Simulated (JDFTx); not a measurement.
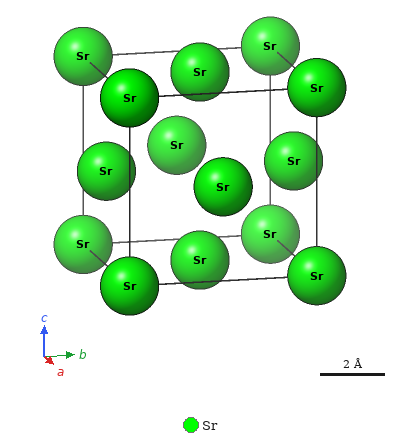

The input geometry (spheres-only view of the cell 4 times as large as that of the calculation, set on its symmetry axes, seen slightly off an axis). An atom can appear more than once, as a periodic image.

## Geometry relaxation of Sr (part 1 of 2)

System: Sr (Fm-3m, 1 atom in the cell).
Method: Kohn-Sham DFT of a periodic cell, RPBE, SG15-PBE-1.2, no spin polarisation (JDFTx 1.7.0 (patched build)).

The structure derives from an entry of the Crystallography Open Database.

Output
```
*************** JDFTx 1.7.0 (patched build) ***************

Input parsed successfully to the following command list (including defaults):

basis kpoint-dependent
coords-type Cartesian
core-overlap-check vector
coulomb-interaction Periodic
davidson-band-ratio 1.1
dump End Forces ElecDensity KEdensity BandEigs EigStats Ecomponents Stress Kpoints
dump-name run.$VAR
elec-cutoff 40
elec-eigen-algo Davidson
elec-ex-corr gga-x-rpbe gga-c-pbe
elec-n-bands 10 1
elec-smearing Fermi 0.00183747
electronic-minimize  \
	dirUpdateScheme      FletcherReeves \
	linminMethod         DirUpdateRecommended \
	nIterations          30 \
	history              15 \
	knormThreshold       0 \
	maxThreshold         no \
	energyDiffThreshold  1e-07 \
	nEnergyDiff          2 \
	convergeAll          no \
	alphaTstart          1 \
	alphaTmin            1e-10 \
	updateTestStepSize   yes \
	alphaTreduceFactor   0.1 \
	alphaTincreaseFactor 3 \
	nAlphaAdjustMax      3 \
	wolfeEnergy          0.0001 \
	wolfeGradient        0.9 \
	abortOnFailedStep    no \
	fdTest               no
electronic-scf  \
	nIterations	100 \
	energyDiffThreshold	1e-09 \
	residualThreshold	1e-07 \
	mixFraction	0.5 \
	qMetric	0.8 \
	history	10 \
	nEigSteps	2 \
	eigDiffThreshold	1e-08 \
	mixedVariable	Density \
	qKerker	0.8 \
	qKappa	-1 \
	verbose	no \
	mixFractionMag	1.5
exchange-regularization WignerSeitzTruncated
fluid None
fluid-ex-corr lda-TF lda-PZ
fluid-gummel-loop 10 1.000000e-05
fluid-minimize  \
	dirUpdateScheme      PolakRibiere \
	linminMethod         DirUpdateRecommended \
	nIterations          100 \
	history              15 \
	knormThreshold       0 \
	maxThreshold         no \
	energyDiffThreshold  0 \
	nEnergyDiff          2 \
	convergeAll          no \
	alphaTstart          1 \
	alphaTmin            1e-10 \
	updateTestStepSize   yes \
	alphaTreduceFactor   0.1 \
	alphaTincreaseFactor 3 \
	nAlphaAdjustMax      3 \
	wolfeEnergy          0.0001 \
	wolfeGradient        0.9 \
	abortOnFailedStep    no \
	fdTest               no
fluid-solvent H2O 55.338 ScalarEOS \
	epsBulk 78.4 \
	pMol 0.92466 \
	epsInf 1.77 \
	Pvap 1.06736e-10 \
	sigmaBulk 4.62e-05 \
	Rvdw 2.61727 \
	Res 1.42 \
	tauNuc 343133 \
	poleEl 15 7 1
forces-output-coords Cartesian
ion Sr   0.000000000000000   0.000000000000000   0.000000000000000 1
ion-species pseudo/Sr.upf
ion-width 0
ionic-minimize  \
	dirUpdateScheme      L-BFGS \
	linminMethod         DirUpdateRecommended \
	nIterations          0 \
	history              15 \
	knormThreshold       0.0001 \
	maxThreshold         no \
	energyDiffThreshold  1e-06 \
	nEnergyDiff          2 \
	convergeAll          no \
	alphaTstart          1 \
	alphaTmin            1e-10 \
	updateTestStepSize   yes \
	alphaTreduceFactor   0.1 \
	alphaTincreaseFactor 3 \
	nAlphaAdjustMax      3 \
	wolfeEnergy          0.0001 \
	wolfeGradient        0.9 \
	abortOnFailedStep    no \
	fdTest               no
kpoint   0.000000000000   0.000000000000   0.000000000000  1.00000000000000
kpoint-folding 4 4 4
latt-move-scale 1 1 1
latt-scale 1 1 1
lattice  \
	   0.000000000000000    5.749208275300000    5.749208275300000  \
	   5.749208275300000    0.000000000000000    5.749208275300000  \
	   5.749208275300000    5.749208275300000    0.000000000000000
lattice-minimize  \
	dirUpdateScheme      L-BFGS \
	linminMethod         DirUpdateRecommended \
	nIterations          40 \
	history              15 \
	knormThreshold       0 \
	maxThreshold         no \
	energyDiffThreshold  1e-06 \
	nEnergyDiff          2 \
	convergeAll          no \
	alphaTstart          1 \
	alphaTmin            1e-10 \
	updateTestStepSize   yes \
	alphaTreduceFactor   0.1 \
	alphaTincreaseFactor 3 \
	nAlphaAdjustMax      3 \
	wolfeEnergy          0.0001 \
	wolfeGradient        0.9 \
	abortOnFailedStep    no \
	fdTest               no
lcao-params -1 1e-06 0.00183747
pcm-variant GLSSA13
perturb-minimize  \
	nIterations            0 \
	algorithm              MINRES \
	residualTol            0.0001 \
	residualDiffThreshold  0.0001 \
	CGBypass               no \
	recomputeResidual      no
spintype no-spin
subspace-rotation-factor 1 yes
symmetries automatic
symmetry-threshold 0.0001

---------- Setting up symmetries ----------

Found 48 point-group symmetries of the bravais lattice
Found 48 space-group symmetries with basis
Applied RMS atom displacement 0 bohrs to make symmetries exact.

---------- Initializing the Grid ----------
R =
[            0      5.74921      5.74921  ]
[      5.74921            0      5.74921  ]
[      5.74921      5.74921            0  ]
unit cell volume = 380.062
G =
[  -0.546439   0.546439   0.546439  ]
[   0.546439  -0.546439   0.546439  ]
[   0.546439   0.546439  -0.546439  ]
Minimum fftbox size, Smin = [  48  48  48  ]
Chosen fftbox size, S = [  48  48  48  ]

---------- Exchange Correlation functional ----------
Initialized LibXC exchange functional 'Hammer, Hansen, and Norskov'
Initialized LibXC correlation functional 'Perdew, Burke & Ernzerhof'

---------- Setting up pseudopotentials ----------
Width of ionic core gaussian charges (only for fluid interactions / plotting) set to 0

Reading pseudopotential file 'pseudo/Sr.upf':
  'Sr' pseudopotential, 'PBE' functional
  Generated using ONCVPSP code by D. R. Hamann
  10 valence electrons, 0 orbitals, 6 projectors, 602 radial grid points, with lMax = 2
  Core radius for overlap checks: 2.40 bohrs.

Initialized 1 species with 1 total atoms.

Folded 1 k-points by 4x4x4 to 64 k-points.

---------- Setting up k-points, bands, fillings ----------
Reduced to 8 k-points under symmetry.
Computing the number of bands and number of electrons
Calculating initial fillings.
nElectrons:  10.000000   nBands: 10   nStates: 8

----- Setting up reduced wavefunction bases (one per k-point) -----
average nbasis = 4595.578 , ideal nbasis = 4592.383

---------- Setting up ewald sum ----------
Optimum gaussian width for ewald sums = 2.930963 bohr.
Real space sum over 2197 unit cells with max indices [  6  6  6  ]
Reciprocal space sum over 2197 terms with max indices [  6  6  6  ]

---------- Allocating electronic variables ----------
Initializing wave functions:  (No orbitals for LCAO)  bandwidth-limited random numbers

--------- Lattice Minimization ---------

Setting the auxilliary hamiltonian equal to the subspace hamiltonian.

-------- Electronic minimization -----------
Will mix electronic density at each iteration.
	FillingsUpdate:  mu: +0.435711142  nElectrons: 10.000000
	FillingsUpdate:  mu: -0.516518711  nElectrons: 10.000000
SCF: Cycle:  0   F: -29.637147625797041   dF: -1.223e+01   |Residual|: 1.444e+00   |deigs|: 1.388e+00
	FillingsUpdate:  mu: -0.367232145  nElectrons: 10.000000
SCF: Cycle:  1   F: -29.265696583588181   dF: +3.715e-01   |Residual|: 1.251e+00   |deigs|: 2.818e-01
	FillingsUpdate:  mu: +0.255120233  nElectrons: 10.000000
SCF: Cycle:  2   F: -29.192103923236072   dF: +7.359e-02   |Residual|: 1.295e+00   |deigs|: 1.229e+00
	FillingsUpdate:  mu: +0.192891219  nElectrons: 10.000000
SCF: Cycle:  3   F: -31.055242926762975   dF: -1.863e+00   |Residual|: 3.849e-01   |deigs|: 3.149e-01
	FillingsUpdate:  mu: +0.195448690  nElectrons: 10.000000
SCF: Cycle:  4   F: -31.088346543124917   dF: -3.310e-02   |Residual|: 2.660e-01   |deigs|: 1.074e-02
	FillingsUpdate:  mu: +0.186507714  nElectrons: 10.000000
SCF: Cycle:  5   F: -31.155575832182201   dF: -6.723e-02   |Residual|: 9.122e-02   |deigs|: 1.274e-01
	FillingsUpdate:  mu: +0.189615748  nElectrons: 10.000000
SCF: Cycle:  6   F: -31.156623370786033   dF: -1.048e-03   |Residual|: 8.882e-02   |deigs|: 2.100e-02
	FillingsUpdate:  mu: +0.182082850  nElectrons: 10.000000
SCF: Cycle:  7   F: -31.153324701174775   dF: +3.299e-03   |Residual|: 7.039e-02   |deigs|: 3.369e-02
	FillingsUpdate:  mu: +0.184707407  nElectrons: 10.000000
SCF: Cycle:  8   F: -31.157263407619958   dF: -3.939e-03   |Residual|: 5.484e-03   |deigs|: 2.827e-02
	FillingsUpdate:  mu: +0.184663294  nElectrons: 10.000000
SCF: Cycle:  9   F: -31.157263862805870   dF: -4.552e-07   |Residual|: 9.635e-03   |deigs|: 1.638e-03
	FillingsUpdate:  mu: +0.186479318  nElectrons: 10.000000
SCF: Cycle: 10   F: -31.157031504435050   dF: +2.324e-04   |Residual|: 1.433e-02   |deigs|: 7.424e-03
	FillingsUpdate:  mu: +0.184996100  nElectrons: 10.000000
SCF: Cycle: 11   F: -31.157270998999778   dF: -2.395e-04   |Residual|: 3.087e-03   |deigs|: 7.571e-03
	FillingsUpdate:  mu: +0.185011617  nElectrons: 10.000000
SCF: Cycle: 12   F: -31.157271828459820   dF: -8.295e-07   |Residual|: 3.210e-03   |deigs|: 1.821e-04
	FillingsUpdate:  mu: +0.184990459  nElectrons: 10.000000
SCF: Cycle: 13   F: -31.157272359548507   dF: -5.311e-07   |Residual|: 3.201e-03   |deigs|: 5.683e-05
	FillingsUpdate:  mu: +0.184972050  nElectrons: 10.000000
SCF: Cycle: 14   F: -31.157274714052697   dF: -2.355e-06   |Residual|: 2.257e-03   |deigs|: 2.505e-04
	FillingsUpdate:  mu: +0.184970952  nElectrons: 10.000000
SCF: Cycle: 15   F: -31.157274859599283   dF: -1.455e-07   |Residual|: 2.157e-03   |deigs|: 4.059e-05
	FillingsUpdate:  mu: +0.184951860  nElectrons: 10.000000
SCF: Cycle: 16   F: -31.157276050752575   dF: -1.191e-06   |Residual|: 1.478e-03   |deigs|: 2.159e-04
	FillingsUpdate:  mu: +0.184936129  nElectrons: 10.000000
SCF: Cycle: 17   F: -31.157276681150179   dF: -6.304e-07   |Residual|: 7.069e-04   |deigs|: 1.760e-04
	FillingsUpdate:  mu: +0.184924779  nElectrons: 10.000000
SCF: Cycle: 18   F: -31.157276839946405   dF: -1.588e-07   |Residual|: 1.160e-04   |deigs|: 1.372e-04
	FillingsUpdate:  mu: +0.184925688  nElectrons: 10.000000
SCF: Cycle: 19   F: -31.157276847915725   dF: -7.969e-09   |Residual|: 2.970e-05   |deigs|: 4.487e-05
	FillingsUpdate:  mu: +0.184926621  nElectrons: 10.000000
SCF: Cycle: 20   F: -31.157276849236951   dF: -1.321e-09   |Residual|: 3.253e-05   |deigs|: 4.660e-05
	FillingsUpdate:  mu: +0.184928028  nElectrons: 10.000000
SCF: Cycle: 21   F: -31.157276849503635   dF: -2.667e-10   |Residual|: 3.163e-05   |deigs|: 2.601e-04
	FillingsUpdate:  mu: +0.184927559  nElectrons: 10.000000
SCF: Cycle: 22   F: -31.157276849845545   dF: -3.419e-10   |Residual|: 2.241e-05   |deigs|: 2.906e-04
SCF: Converged (|Delta E|<1.000000e-09 for 2 iters).

Setting wave functions to eigenvectors of Hamiltonian
# Lattice vectors:
R =
[            0      5.74921      5.74921  ]
[      5.74921            0      5.74921  ]
[      5.74921      5.74921            0  ]
unit cell volume = 380.062

# Strain tensor in Cartesian coordinates:
[            0            0            0  ]
[            0            0            0  ]
[            0            0            0  ]

# Stress tensor in Cartesian coordinates [Eh/a0^3]:
[ -2.02217e-05            0            0  ]
[            0 -2.02217e-05            0  ]
[            0            0 -2.02217e-05  ]

# Ionic positions in cartesian coordinates:
ion Sr   0.000000000000000   0.000000000000000   0.000000000000000 1

# Forces in Cartesian coordinates:
force Sr  -0.000000000000000  -0.000000000000000   0.000000000000000 1

# Energy components:
   Eewald =      -19.9369280715203523
       EH =        7.3860881654869095
     Eloc =      -24.5556597226774826
      Enl =        1.5045977568567892
      Exc =       -4.3113523839264669
       KE =        8.7563816136590606
-------------------------------------
     Etot =      -31.1568726421215416
       TS =        0.0004042077240037
-------------------------------------
        F =      -31.1572768498455446

LatticeMinimize: Iter:   0  F: -31.157276849845545  |grad|_K:  1.838e-03

-------- Electronic minimization -----------
Will mix electronic density at each iteration.
	FillingsUpdate:  mu: +0.184927559  nElectrons: 10.000000
	FillingsUpdate:  mu: +0.184803820  nElectrons: 10.000000
SCF: Cycle:  0   F: -31.157279936233838   dF: -5.237e-07   |Residual|: 6.027e-04   |deigs|: 8.727e-05
	FillingsUpdate:  mu: +0.184811645  nElectrons: 10.000000
SCF: Cycle:  1   F: -31.157280162868560   dF: -2.266e-07   |Residual|: 2.763e-04   |deigs|: 1.271e-04
	FillingsUpdate:  mu: +0.184818833  nElectrons: 10.000000
SCF: Cycle:  2   F: -31.157280218251309   dF: -5.538e-08   |Residual|: 3.072e-05   |deigs|: 1.036e-04
	FillingsUpdate:  mu: +0.184819023  nElectrons: 10.000000
SCF: Cycle:  3   F: -31.157280219475737   dF: -1.224e-09   |Residual|: 1.039e-05   |deigs|: 5.623e-05
	FillingsUpdate:  mu: +0.184820229  nElectrons: 10.000000
SCF: Cycle:  4   F: -31.157280219750607   dF: -2.749e-10   |Residual|: 2.505e-06   |deigs|: 5.540e-05
	FillingsUpdate:  mu: +0.184820067  nElectrons: 10.000000
SCF: Cycle:  5   F: -31.157280219802445   dF: -5.184e-11   |Residual|: 1.121e-06   |deigs|: 5.567e-05
SCF: Converged (|Delta E|<1.000000e-09 for 2 iters).

Setting wave functions to eigenvectors of Hamiltonian
LatticeMinimize: 	Wolfe criterion not satisfied: alpha: 1  (E-E0)/|gdotd0|: -0.997843  gdotd/gdotd0: 0.993293 (taking cubic step)

-------- Electronic minimization -----------
Will mix electronic density at each iteration.
	FillingsUpdate:  mu: +0.184820067  nElectrons: 10.000000
	FillingsUpdate:  mu: +0.184572624  nElectrons: 10.000000
SCF: Cycle:  0   F: -31.157285754896147   dF: -2.063e-06   |Residual|: 1.195e-03   |deigs|: 8.864e-05
	FillingsUpdate:  mu: +0.184588281  nElectrons: 10.000000
SCF: Cycle:  1   F: -31.157286648051034   dF: -8.932e-07   |Residual|: 5.477e-04   |deigs|: 2.322e-04
	FillingsUpdate:  mu: +0.184602656  nElectrons: 10.000000
SCF: Cycle:  2   F: -31.157286866989828   dF: -2.189e-07   |Residual|: 6.037e-05   |deigs|: 1.864e-04
	FillingsUpdate:  mu: +0.184603040  nElectrons: 10.000000
SCF: Cycle:  3   F: -31.157286872174517   dF: -5.185e-09   |Residual|: 2.047e-05   |deigs|: 5.409e-05
	FillingsUpdate:  mu: +0.184605481  nElectrons: 10.000000
SCF: Cycle:  4   F: -31.157286873420468   dF: -1.246e-09   |Residual|: 5.481e-06   |deigs|: 5.112e-05
	FillingsUpdate:  mu: +0.184605032  nElectrons: 10.000000
SCF: Cycle:  5   F: -31.157286873771675   dF: -3.512e-10   |Residual|: 2.047e-06   |deigs|: 1.522e-04
	FillingsUpdate:  mu: +0.184605113  nElectrons: 10.000000
SCF: Cycle:  6   F: -31.157286873825445   dF: -5.377e-11   |Residual|: 1.594e-06   |deigs|: 8.689e-05
SCF: Converged (|Delta E|<1.000000e-09 for 2 iters).

Setting wave functions to eigenvectors of Hamiltonian
LatticeMinimize: 	Wolfe criterion not satisfied: alpha: 3  (E-E0)/|gdotd0|: -2.9681  gdotd/gdotd0: 0.97585 (taking cubic step)
```

The command was `jdftx -c 1 -i Sr.in -o Sr.out`.
